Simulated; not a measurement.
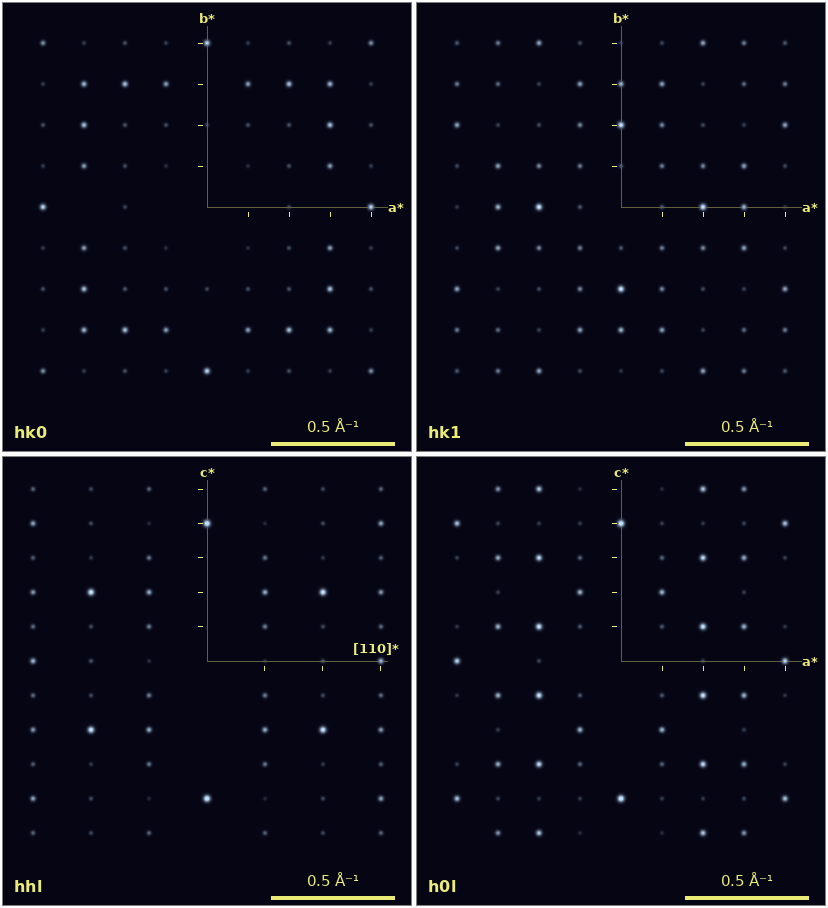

Four undistorted layers of reciprocal space, calculated for a single crystal (X-rays, kinematic |F|², B = 0.5 Å²). Tick marks count the reciprocal lattice steps of the conventional cell along each axis.

The compound is Ge. Structure: the end point of a relaxation with DFT, PBE, plane waves (420 eV) with PAW, scalar-relativistic.

Q: What cell do the layers give?

A: a* = 0.167, b* = 0.167, c* = 0.140 Å⁻¹; the cell is tetragonal with a = 6.00 Å, c = 7.15 Å.

Q: List the systematic absences.

A: Reflections are present only under these conditions. hkl: no condition; hk0: no condition; h0l: no condition; hhl: no condition; h00: h = 2n; 00l: l = 4n. The lattice is primitive (P). A few very weak reflections are below the display threshold.

Q: Which space groups fit?

A: The intensities have Laue symmetry 4/mmm (the hk0 layer shows 4mm, hk1 shows 4mm). With these conditions the candidates are P4_12_12 (No. 92), P4_32_12 (No. 96). Diffraction geometry alone does not choose among them; the structure has P4_32_12.

Timing: the PBE relaxation behind this (12 atoms in its input) needed 48 s on 2 threads (processor not recorded). The program was a development build.
